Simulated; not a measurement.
# MoSe2: a relaxation, part 2 of 3

This session takes MoSe2 and sets out to find the bulk's equilibrium cell.

DFT PBE+D3(BJ), scalar-relativistic, plane waves, PAW. The steps go on from the part before.

### Step 3. Full relaxation

File input.yaml:

```yaml
crystal:
  lattice:
    - [3.3211509288, 0.0, 0.0]
    - [-1.6605754644, 2.8762010742, 0.0]
    - [0.0, 0.0, 36.0444960177]
  atoms:
    - { symbol: Mo, position: [0.66666667, 0.33333333, 0.90556439] }
    - { symbol: Mo, position: [0.66666667, 0.33333333, 0.28254231] }
    - { symbol: Mo, position: [0.33333333, 0.66666667, 0.71745769] }
    - { symbol: Mo, position: [0.33333333, 0.66666667, 0.09443561] }
    - { symbol: Se, position: [0.33333333, 0.66666667, 0.95146453] }
    - { symbol: Se, position: [0.33333333, 0.66666667, 0.32838309] }
    - { symbol: Se, position: [0.66666667, 0.33333333, 0.7633636] }
    - { symbol: Se, position: [0.66666667, 0.33333333, 0.14033439] }
    - { symbol: Se, position: [0.33333333, 0.66666667, 0.85966561] }
    - { symbol: Se, position: [0.33333333, 0.66666667, 0.2366364] }
    - { symbol: Se, position: [0.66666667, 0.33333333, 0.67161691] }
    - { symbol: Se, position: [0.66666667, 0.33333333, 0.04853547] }
basis:
  ecutwfc: 420
kpoints:
  mp_grid: { grid: [12, 12, 1] }
hamiltonian:
  xc: pbe
  dispersion: d3bj
scf:
  occupations: { method: gaussian, width: 0.02 }
output:
  forces: true
  stress: true
  eigenvalues: true
relax:
  adjacent_minimum: "off"
  f_tol: 0.005
  max_steps: 80
  cell: { stress_tol: 0.05 }
```

On the command line:

```
$ dft run input.yaml --threads 2 --pin off --max-ram 5120MiB --backend cpu --events-out ev --progress --plain --runs-dir out
```

Output:

```text
Warning: RAYON_NUM_THREADS=2 ignored (pool sized by the plan → 2); use --threads N
Engine: dft, x86_64-unknown-linux-gnu
Pseudopotentials: kind: paw
Pseudopotential: Mo, paw, valence charge 14, recommended cutoff 420 eV (normal), Mo.paw
Pseudopotential: Se, paw, valence charge 16, recommended cutoff 420 eV (normal), Se.paw
Functional definition: PBE
  parameter kappa = 0.804
  parameter beta = 0.06672455060314922
  exchange = pbe_x(kappa = kappa, mu = beta*pi^2/3)
  correlation = pbe_c(beta = beta)
Crystal: 12 atoms, lattice volume = 344.308 Å³
Basis set: ecut = 420 eV, 6841 PW (Γ), exchange–correlation on 48×48×486 points (8 copies of the dense FFT grid, shifted against one another)
Bands: 111, of which v1, the nominal top of the filled ones, is band 92 counted from 1 (91 counted from 0)
Symmetry: 12 space group operations
Space group: P-3m1 (ITA 164), of the structure as read, at distance tolerance 7.0e-5 Å
k-points: 19 of 144
Non-local potential: Mo, projectors of the file, l = 0: 3, l = 1: 2, l = 2: 2, l = 3: 1
Non-local potential: Se, projectors of the file, l = 0: 2, l = 1: 2, l = 2: 3, l = 3: 1
PAW form: soft (Blöchl's): semilocal exchange-correlation on the pseudo side does not see the compensation charge
PAW one-centre angular grid: Mo, 590 points (default); XC on 64 Gauss nodes
PAW one-centre angular grid: Se, 590 points (default); XC on 64 Gauss nodes
Initial density: superposition of atomic densities (neutral atoms: chi_scale 0, normalization atom), corrected by the library's trained network
Initial wavefunctions: pseudopotential atomic-orbital guess
Functional: x = pbe(κ = 0.804, μ = 0.2195149727645171), c = pbe(β = 0.06672455060314922)
SCF iter   1: F=—  HF=-63589.819591 eV  |F-HF|=—  |Δ(HF+E_count)|=         —  Δρ=4.20e-3  dr2=1.27e-1  ethr=1.77e-3  ⟨swp⟩=6.6  Hψ=7549  notcnv=0  defer=32
preconditioner: auto → Resta (q_TF=auto, 2.458 Å⁻¹)  ε∞=5.3  [insulator: Δε(μ)=1.063 eV  Ē_g=8.229 eV  σ=0.020 eV  W_gap=1.00  n_scr=106 (ndim 8)  ℏωp=17.0 eV  f_vac=0.296  D(μ)=0.00/eV (n_scr^D=0)  ε∞_Penn≈5.3  vacuum switching on, ρ_ref=4.9e-3 e/Å³]
SCF iter   2: F=—  HF=-63589.824119 eV  |F-HF|=—  |Δ(HF+E_count)|=   4.53e-3  Δρ=2.47e-3  dr2=1.95e-2  ethr=6.91e-5  ⟨swp⟩=2.8  Hψ=3307  notcnv=0  defer=224
SCF iter   3: F=—  HF=-63589.827559 eV  |F-HF|=—  |Δ(HF+E_count)|=   3.44e-3  Δρ=1.52e-3  dr2=3.13e-3  ethr=1.06e-5  ⟨swp⟩=2.2  Hψ=2478  notcnv=0  defer=224
SCF iter   4: F=—  HF=-63589.831315 eV  |F-HF|=—  |Δ(HF+E_count)|=   3.76e-3  Δρ=3.96e-4  dr2=4.06e-4  ethr=1.70e-6  ⟨swp⟩=2.2  Hψ=2690  notcnv=0  defer=224
SCF iter   5: F=—  HF=-63589.831519 eV  |F-HF|=—  |Δ(HF+E_count)|=   2.04e-4  Δρ=9.17e-5  dr2=5.39e-5  ethr=2.21e-7  ⟨swp⟩=3.2  Hψ=3614  notcnv=0  defer=224
SCF iter   6: F=—  HF=-63589.831563 eV  |F-HF|=—  |Δ(HF+E_count)|=   4.45e-5  Δρ=4.14e-5  dr2=1.11e-5  ethr=2.93e-8  ⟨swp⟩=2.1  Hψ=2542  notcnv=0  defer=224
SCF iter   7: F=—  HF=-63589.831568 eV  |F-HF|=—  |Δ(HF+E_count)|=   4.63e-6  Δρ=1.56e-5  dr2=3.09e-6  ethr=6.02e-9  ⟨swp⟩=2.0  Hψ=2475  notcnv=0  defer=224
SCF iter   8: F=—  HF=-63589.831569 eV  |F-HF|=—  |Δ(HF+E_count)|=   7.67e-7  Δρ=9.62e-6  dr2=9.53e-7  ethr=1.68e-9  ⟨swp⟩=2.0  Hψ=2477  notcnv=0  defer=224
iter 9 did not close the SCF: its close was put off until two iterations running show no level that it waits for move by more than its bar (scf_convergence_deferred on its scf_iter line)
SCF iter   9: F=-63589.831569 eV  HF=-63589.831569 eV  |F-HF|=4.19e-8  |Δ(HF+E_count)|=   1.10e-7  Δρ=3.09e-6  dr2=4.44e-8  ethr=5.43e-11  ⟨swp⟩=11.1  Hψ=10107  notcnv=0
iter 10 did not close the SCF: its close was put off until two iterations running show no level that it waits for move by more than its bar (scf_convergence_deferred on its scf_iter line)
SCF iter  10: F=-63589.831569 eV  HF=-63589.831569 eV  |F-HF|=3.95e-8  |Δ(HF+E_count)|=   6.52e-8  Δρ=2.26e-6  dr2=5.07e-8  ethr=2.41e-11  ⟨swp⟩=3.5  Hψ=6904  notcnv=0
SCF iter  11: F=-63589.831569 eV  HF=-63589.831569 eV  |F-HF|=2.80e-9  |Δ(HF+E_count)|=  6.40e-10  Δρ=5.84e-7  dr2=1.33e-9  ethr=2.41e-11  ⟨swp⟩=2.6  Hψ=6217  notcnv=0
SCF 1 converged in 11 iterations: F = -63589.831569 eV  dr2 = 1.33e-9
relax step   1: F+E_penalty+E_count = -63589.83156883 eV  Δ(F+E_penalty+E_count) = +0.000e0 eV  max|allowed force component| = 2.043e-1 eV/Å  Δτ_max = 0.0000 Å  P = -1.247 GPa  Ω = 344.308 Å³  (11 SCF iters, dr2 threshold 1.00e-7 eV, accepted)
[... from here on, the SCF cycles and remarks between the steps are left out, and one step in 2 is shown ...]
relax step   2: F+E_penalty+E_count = -63589.75897233 eV  Δ(F+E_penalty+E_count) = +7.260e-2 eV  max|allowed force component| = 4.364e-1 eV/Å  Δτ_max = 0.1921 Å  P = +1.009 GPa  Ω = 311.547 Å³  energy of the carried Pulay correction = +3.264e-3 eV  (11 SCF iters, dr2 threshold 1.20e-6 eV, rejected (line search))
relax step   4: F+E_penalty+E_count = -63590.00952944 eV  Δ(F+E_penalty+E_count) = -4.409e-2 eV  max|allowed force component| = 2.159e-2 eV/Å  Δτ_max = 0.0933 Å  P = +0.012 GPa  Ω = 319.325 Å³  energy of the carried Pulay correction = +2.460e-3 eV  (10 SCF iters, dr2 threshold 1.20e-6 eV, accepted)
relax step   6: F+E_penalty+E_count = -63590.01379437 eV  Δ(F+E_penalty+E_count) = -1.566e-4 eV  max|allowed force component| = 1.828e-3 eV/Å  Δτ_max = 0.0142 Å  P = -0.001 GPa  Ω = 316.604 Å³  energy of the carried Pulay correction = +2.739e-3 eV  (10 SCF iters, dr2 threshold 1.71e-9 eV, accepted)
relax step   8: F+E_penalty+E_count = -63590.01592276 eV  Δ(F+E_penalty+E_count) = -1.265e-3 eV  max|allowed force component| = 3.539e-2 eV/Å  Δτ_max = 0.1499 Å  P = +0.027 GPa  Ω = 309.060 Å³  energy of the carried Pulay correction = +3.526e-3 eV  (12 SCF iters, dr2 threshold 9.01e-8 eV, accepted)
relax step  10: F+E_penalty+E_count = -63590.02115556 eV  Δ(F+E_penalty+E_count) = -2.642e-3 eV  max|allowed force component| = 7.429e-2 eV/Å  Δτ_max = 0.1974 Å  P = +0.201 GPa  Ω = 298.757 Å³  energy of the carried Pulay correction = +4.629e-3 eV  (13 SCF iters, dr2 threshold 4.02e-8 eV, accepted)
relax step  12: F+E_penalty+E_count = -63590.02713125 eV  Δ(F+E_penalty+E_count) = -2.923e-3 eV  max|allowed force component| = 3.208e-2 eV/Å  Δτ_max = 0.1977 Å  P = +0.090 GPa  Ω = 288.944 Å³  energy of the carried Pulay correction = +5.714e-3 eV  (13 SCF iters, dr2 threshold 2.82e-8 eV, accepted)
relax step  14: F+E_penalty+E_count = -63590.03674114 eV  Δ(F+E_penalty+E_count) = -6.307e-3 eV  max|allowed force component| = 2.208e-2 eV/Å  Δτ_max = 0.1952 Å  P = +0.102 GPa  Ω = 281.989 Å³  energy of the carried Pulay correction = +6.504e-3 eV  (11 SCF iters, dr2 threshold 6.63e-7 eV, accepted)
relax step  16: F+E_penalty+E_count = -63590.04764895 eV  Δ(F+E_penalty+E_count) = -4.488e-3 eV  max|allowed force component| = 4.352e-2 eV/Å  Δτ_max = 0.1951 Å  P = +0.087 GPa  Ω = 273.728 Å³  energy of the carried Pulay correction = +7.465e-3 eV  (12 SCF iters, dr2 threshold 4.10e-8 eV, accepted)
relax step  18: F+E_penalty+E_count = -63590.07151855 eV  Δ(F+E_penalty+E_count) = -1.233e-2 eV  max|allowed force component| = 5.147e-2 eV/Å  Δτ_max = 0.1961 Å  P = +0.019 GPa  Ω = 265.541 Å³  energy of the carried Pulay correction = +8.443e-3 eV  (11 SCF iters, dr2 threshold 2.08e-7 eV, accepted)
relax step  20: F+E_penalty+E_count = -63590.10150390 eV  Δ(F+E_penalty+E_count) = -1.653e-2 eV  max|allowed force component| = 7.980e-2 eV/Å  Δτ_max = 0.1968 Å  P = +0.225 GPa  Ω = 256.146 Å³  energy of the carried Pulay correction = +9.599e-3 eV  (10 SCF iters, dr2 threshold 4.70e-7 eV, accepted)
relax step  22: F+E_penalty+E_count = -63590.15891581 eV  Δ(F+E_penalty+E_count) = -3.214e-2 eV  max|allowed force component| = 6.027e-2 eV/Å  Δτ_max = 0.1947 Å  P = +0.143 GPa  Ω = 250.852 Å³  energy of the carried Pulay correction = +1.027e-2 eV  (10 SCF iters, dr2 threshold 1.07e-6 eV, accepted)
relax step  24: F+E_penalty+E_count = -63590.24004634 eV  Δ(F+E_penalty+E_count) = -4.438e-2 eV  max|allowed force component| = 9.671e-2 eV/Å  Δτ_max = 0.1955 Å  P = +0.038 GPa  Ω = 243.744 Å³  energy of the carried Pulay correction = +1.118e-2 eV  (10 SCF iters, dr2 threshold 1.99e-7 eV, accepted)
relax step  26: F+E_penalty+E_count = -63590.33210485 eV  Δ(F+E_penalty+E_count) = -4.529e-2 eV  max|allowed force component| = 7.238e-2 eV/Å  Δτ_max = 0.1983 Å  P = +0.231 GPa  Ω = 237.767 Å³  energy of the carried Pulay correction = +1.197e-2 eV  (9 SCF iters, dr2 threshold 3.98e-7 eV, accepted)
relax step  28: F+E_penalty+E_count = -63590.29270540 eV  Δ(F+E_penalty+E_count) = +5.682e-2 eV  max|allowed force component| = 2.797e-1 eV/Å  Δτ_max = 0.1958 Å  P = -1.465 GPa  Ω = 245.776 Å³  energy of the carried Pulay correction = +1.092e-2 eV  (8 SCF iters, dr2 threshold 1.00e-6 eV, rejected (line search))
relax step  30: F+E_penalty+E_count = -63590.35401862 eV  Δ(F+E_penalty+E_count) = -4.494e-3 eV  max|allowed force component| = 3.713e-3 eV/Å  Δτ_max = 0.0304 Å  P = +0.006 GPa  Ω = 236.802 Å³  energy of the carried Pulay correction = +1.210e-2 eV  (13 SCF iters, accepted)
relax step  32: F+E_penalty+E_count = -63590.34737994 eV  Δ(F+E_penalty+E_count) = +6.680e-3 eV  max|allowed force component| = 1.664e-3 eV/Å  Δτ_max = 0.0000 Å  P = -0.018 GPa  Ω = 236.910 Å³  stress off target by 2.59e-2 GPa  SCF on the basis re-selected at this cell (its energy is not comparable with the rows above)  (7 SCF iters)
[... 1 line left out ...]
SCF converged after 7 iterations
Free energy (F): -63590.347380 eV
Harris-Foulkes:  -63590.347380 eV  (|F-HF|=1.46e-11)
Internal energy: -63590.347380 eV  (E = F + TS)
E sigma→0 (E₀):  -63590.347380 eV
Fermi energy:    13.227680 eV
--- Per-component energies (eV) ---
  E_band       = -3186.504241
  E_kinetic    = 2721.604190
  E_local      = -22923.369061  (includes V_loc(G=0)·N_el)
  E_nonlocal   = -4191.454928
  E_hartree    = 10871.002777
  E_xc         = -1573.267303
  E_vxc        = -1709.299656  (∫ρ·V_xc dr)
  E_paw        = -28096.625531  (= ΣΔE_a)
  E_vpaw       = 1174.014098  (= ΣTr[D̂ρ^β])
  E_aug_tail   = -0.004556  (compensation charges beyond the density's cutoff)
  E_ewald      = -20392.483664
  E_disp       = -5.749304  (pairwise vdW)
  E_smearing   = -0.000000  (= −TS)
  E_closure    = 0.000000  (closes the sum)
  Σ components = -63590.347380   (vs F -63590.347380, Δ=0.00e0)
--- Forces (eV/Å), atoms counted from 1 ---
  atom   1  Mo     0.00000000    -0.00000000     0.00031983
  atom   2  Mo     0.00000000     0.00000000    -0.00096105
  atom   3  Mo     0.00000000    -0.00000000     0.00096105
  atom   4  Mo    -0.00000000     0.00000000    -0.00031983
  atom   5  Se     0.00000000     0.00000000     0.00005140
  atom   6  Se     0.00000000     0.00000000    -0.00109705
  atom   7  Se     0.00000000    -0.00000000    -0.00126973
  atom   8  Se     0.00000000    -0.00000000    -0.00166353
  atom   9  Se     0.00000000     0.00000000     0.00166353
  atom  10  Se     0.00000000     0.00000000     0.00126973
  atom  11  Se     0.00000000    -0.00000000     0.00109705
  atom  12  Se     0.00000000    -0.00000000    -0.00005140
  max |Σ_I F_I| component: 1.73e-18 eV/Å
--- Stress (GPa, compression-positive) ---
       -0.013634       0.000000       0.000000
        0.000000      -0.013634      -0.000000
        0.000000      -0.000000      -0.025906
  P = ⅓ Tr σ = -0.0177 GPa (-0.177 kbar)
--- Band table (eV; the first three rows and the last of 19) ---
[... 4 lines left out ...]
--- Relaxed structure (31 steps of the walk, 28 accepted, 1 SCFs on fresh bases) ---
  F+E_penalty+E_count = -63590.34737994 eV   max|allowed force component| = 1.664e-3 eV/Å   (the final SCF, on the basis selected at the relaxed cell)
  cell:  # Å, volume = 236.9101 Å³
    - [3.2771412354825773, -1.1240182122054814e-32, -1.30526219148818e-16]
    - [-1.6385706177412886, 2.8380875617174333, 6.526310957440899e-17]
    - [-1.4166028244818068e-15, -4.273668393030375e-31, 25.471975371359328]
  atoms:
    - { symbol: Mo, position: [0.6666666666666665, 0.3333333333333333, 0.8749442378314852] }
    - { symbol: Mo, position: [0.6666666666666665, 0.3333333333333333, 0.3750366902947153] }
    - { symbol: Mo, position: [0.3333333333333332, 0.6666666666666666, 0.6249633097052846] }
    - { symbol: Mo, position: [0.33333333333333337, 0.6666666666666666, 0.12505576216851472] }
    - { symbol: Se, position: [0.33333333333333326, 0.6666666666666666, 0.9406684170892369] }
    - { symbol: Se, position: [0.3333333333333334, 0.6666666666666666, 0.44075789505197766] }
    - { symbol: Se, position: [0.6666666666666666, 0.3333333333333333, 0.6906868323354327] }
    - { symbol: Se, position: [0.6666666666666666, 0.3333333333333333, 0.19078027285311122] }
    - { symbol: Se, position: [0.3333333333333332, 0.6666666666666666, 0.8092197271468887] }
    - { symbol: Se, position: [0.33333333333333337, 0.6666666666666666, 0.309313167664567] }
    - { symbol: Se, position: [0.6666666666666665, 0.3333333333333333, 0.5592421049480222] }
    - { symbol: Se, position: [0.6666666666666666, 0.3333333333333333, 0.05933158291076267] }
```

Wall time 15 min (2 threads of Intel Xeon Platinum 8375C at 2.90GHz (Ice Lake), shared host); peak memory 1.1 GiB.

The steps of the relaxation:

```csv
step,energy from step 1 (eV/cell),largest force component (eV/Å),pressure (GPa),volume (Å³)
1,0.0000,0.2043,-1.25,344.31
2,0.0726,0.4364,1.01,311.55
3,-0.1339,0.0596,-0.52,329.40
4,-0.1780,0.0216,0.01,319.32
5,-0.1821,0.0052,0.00,316.99
6,-0.1822,0.0018,0.00,316.60
7,-0.1831,0.0296,0.01,312.80
8,-0.1844,0.0354,0.03,309.06
9,-0.1869,0.0253,-0.04,304.28
10,-0.1896,0.0743,0.20,298.76
11,-0.1926,0.0191,-0.07,295.91
12,-0.1956,0.0321,0.09,288.94
13,-0.1989,0.0831,0.11,286.41
14,-0.2052,0.0221,0.10,281.99
15,-0.2116,0.0256,0.03,277.48
16,-0.2161,0.0435,0.09,273.73
17,-0.2276,0.0577,0.07,269.86
18,-0.2399,0.0515,0.02,265.54
19,-0.2534,0.0867,0.04,262.78
20,-0.2699,0.0798,0.23,256.15
21,-0.2952,0.1308,-0.22,256.18
22,-0.3273,0.0603,0.14,250.85
23,-0.3641,0.0564,-0.07,247.15
24,-0.4085,0.0967,0.04,243.74
25,-0.4552,0.0798,-0.06,240.55
26,-0.5005,0.0724,0.23,237.77
27,-0.5180,0.1267,-0.35,235.96
28,-0.4611,0.2797,-1.47,245.78
29,-0.5028,0.0961,0.87,235.24
30,-0.5224,0.0037,0.01,236.80
31,-0.5225,0.0023,-0.01,236.91
32,-0.5158,0.0017,-0.02,236.91
```

Step 1 is the start. Step 32 repeats the geometry before it on a plane-wave basis chosen anew for that cell, so its energy need not be comparable with the rows above. Steps 2, 28, 29 were tried and not accepted.

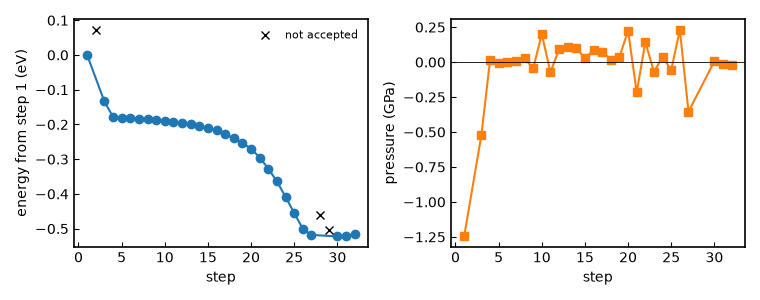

Energy and pressure along the relaxation.

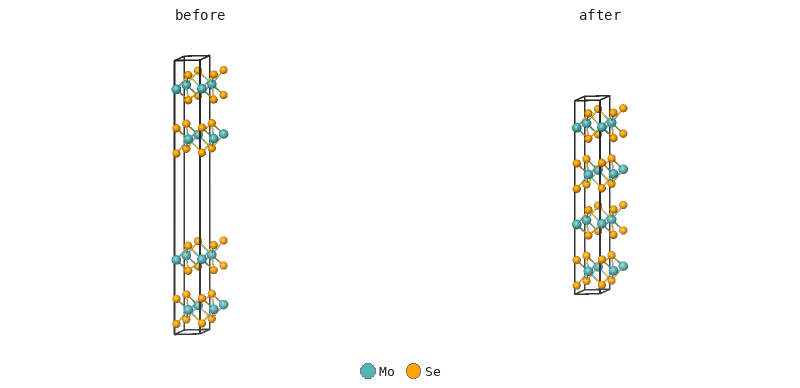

The structure before (left) and after (right) the relaxation, drawn at the same scale.

|  | before | after | change |
| --- | --- | --- | --- |
| a (Å) | 3.321 | 3.277 | -1.3 % |
| b (Å) | 3.321 | 3.277 | -1.3 % |
| c (Å) | 36.044 | 25.472 | -29.3 % |
| volume (Å³/atom) | 28.69 | 19.74 | -31.2 % |
| shortest distance (Å) | 2.531 | 2.526 | -0.2 % |
| space group (0.01 Å) | P-3m1 | P6_3/mmc | changed |

The run keeps the 12 symmetry operations of the start, so it could not have lowered the symmetry.

### Step 4. Variant: hubbard.sites [{species: Mo, l: d, u_eff: 1.0}], hubbard.double_counting amf, mixing.algorithm anderson, mixing.beta 0.3, mixing.ndim 8

File input.yaml:

```yaml
crystal:
  lattice:
    - [3.2771412355, 0.0, 0.0]
    - [-1.6385706177, 2.8380875617, 0.0]
    - [0.0, 0.0, 25.4719753714]
  atoms:
    - { symbol: Mo, position: [0.6666666667, 0.3333333333, 0.8749442378] }
    - { symbol: Mo, position: [0.6666666667, 0.3333333333, 0.3750366903] }
    - { symbol: Mo, position: [0.3333333333, 0.6666666667, 0.6249633097] }
    - { symbol: Mo, position: [0.3333333333, 0.6666666667, 0.1250557622] }
    - { symbol: Se, position: [0.3333333333, 0.6666666667, 0.9406684171] }
    - { symbol: Se, position: [0.3333333333, 0.6666666667, 0.4407578951] }
    - { symbol: Se, position: [0.6666666667, 0.3333333333, 0.6906868323] }
    - { symbol: Se, position: [0.6666666667, 0.3333333333, 0.1907802729] }
    - { symbol: Se, position: [0.3333333333, 0.6666666667, 0.8092197271] }
    - { symbol: Se, position: [0.3333333333, 0.6666666667, 0.3093131677] }
    - { symbol: Se, position: [0.6666666667, 0.3333333333, 0.5592421049] }
    - { symbol: Se, position: [0.6666666667, 0.3333333333, 0.0593315829] }
basis:
  ecutwfc: 420
kpoints:
  mp_grid: { grid: [12, 12, 1] }
hamiltonian:
  xc: pbe
  dispersion: d3bj
  hubbard: { sites: [{ species: Mo, l: d, u_eff: 1.0 }], double_counting: amf }
scf:
  occupations: { method: gaussian, width: 0.02 }
  mixing: { algorithm: anderson, beta: 0.3, ndim: 8 }
output:
  forces: true
  eigenvalues: true
  stress: true
```

On the command line:

```
$ dft run input.yaml --threads 2 --pin off --max-ram 5120MiB --backend cpu --events-out ev --progress --plain --runs-dir out
```

Output, shortened:

```text
Warning: RAYON_NUM_THREADS=2 ignored (pool sized by the plan → 2); use --threads N
Mo: projections on atomic orbitals take those of the free atom [Ar 3d10] 4s2 4p6 4d5 5s1, of charge +0.00 (hamiltonian.pseudopotentials.projection_atoms); the dataset's partial waves leave at most 6.0e-6 of an orbital's norm unspanned inside its sphere
[...]
  atom   5  Se     0.00000000     0.00000000     0.00136169
  atom   6  Se    -0.00000000     0.00000000     0.00022272
  atom   7  Se     0.00000000    -0.00000000     0.00004706
  atom   8  Se    -0.00000000    -0.00000000    -0.00035008
[...]
--- Stress (GPa, compression-positive) ---
        0.020900       0.000000      -0.000000
        0.000000       0.020900       0.000000
       -0.000000       0.000000      -0.028713
  P = ⅓ Tr σ = 0.0044 GPa (0.044 kbar)
--- Band table (eV; the first three rows and the last of 19) ---
[...]
Occupation matrices written to <dir>
```

It took 22 s on 2 threads of Intel Xeon Platinum 8375C at 2.90GHz (Ice Lake), shared host; peak memory 1.1 GiB.

```tsv
run	ending	energy change	pressure (GPa)	gap (eV)	force (eV/Å)	cycles	time
step 3	converged	0	0.0	0.77	0.00	-	15 min
variant	converged	-1.8 meV/atom (Hubbard term changed: no physical gain or loss)	0.0	0.79	0.00	12	22 s
```

Changing the Hubbard U, double counting of the Hubbard term and mixing moves the energy by -1.8 meV/atom. Mixing only sets the path, so the shift comes from the other change. The U term adds an energy of its own, so the shift says nothing about which run is better.

(Continued in part 3 of 3.)
